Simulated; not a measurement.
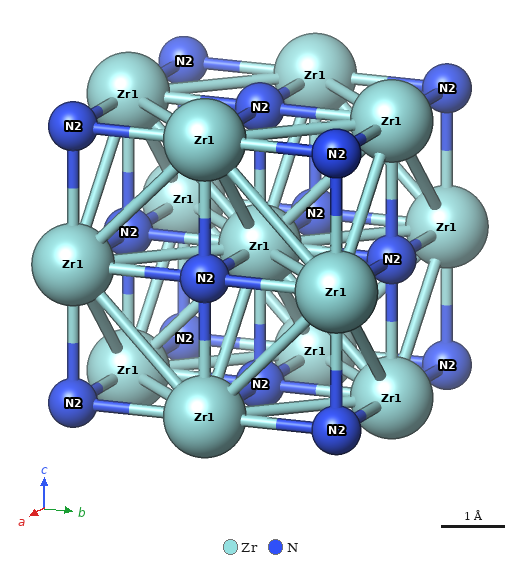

This is a crystal of ZrN (set up in Fm-3m) in its unrelaxed database cell. A ball-and-stick model of the conventional cell (4 times the calculation's cell), seen slightly off an axis. Lengths and directions refer to the drawn axes.

Computed with DFT PBE, scalar-relativistic, plane waves, PAW. Settings: plane-wave cutoff 420 eV; occupations gaussian; smearing width 0.1 eV; no spin polarisation. The k-mesh is chosen for each cell (16×16×16, 12×14×12).

Change: The cell is strained by −4.5 % along [1 −1 1] and +1.5 % across it (volume −1.5 %) and atoms are displaced by 0.06 Å relative to the cell: N2 0.06 Å along [−1 1 −1], Zr1 0.06 Å along [1 −1 1]. No relaxation follows.

What does the calculation give for the changed structure?

Answer. Some distances before and after: Zr–Zr 3.253 → 3.174 to 3.303 Å, N–Zr 2.300 → 2.229 to 2.356 Å. The space group (tolerance 0.01 Å) goes from Fm-3m (No. 225) to R3m (No. 160). The energy rises by 58.3 meV per atom. (The two runs use different k-meshes.) Pressure: −0.9 GPa before, 4.4 GPa after. The principal stresses (compression positive) are 13.8 GPa along [1 −1 1] and −0.4 GPa across it. The largest forces, 1.2 eV/Å, act on Zr1 and N2; on N2 it points along [1 −1 1]. The forces point straight back along the displacements (cosine −1.00). Both are metals.

Drawn alike, the variant:

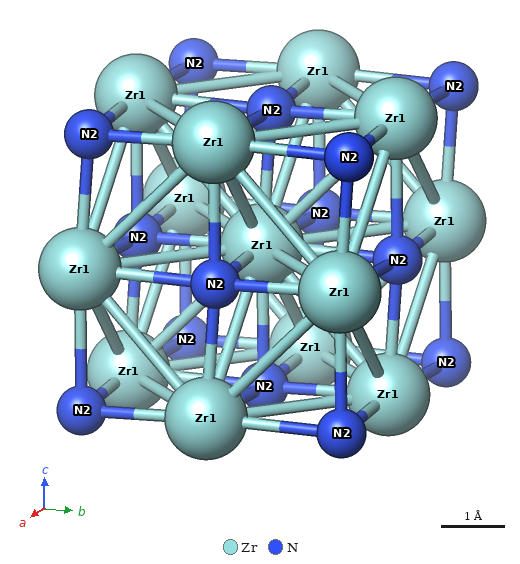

Time and hardware: of two timed runs behind this (PBE single point; inputs of 2 atoms), the shorter took 3.5 s of wall time and the longer 34 s, on one thread of AMD EPYC 7571 or Arm Neoverse V1. Launch command: `dft run input.yaml --threads 1 --pin off --max-ram 2560MiB --backend cpu --events-out ev --progress --plain --runs-dir out`. The hosts were shared, and the program was a development build.
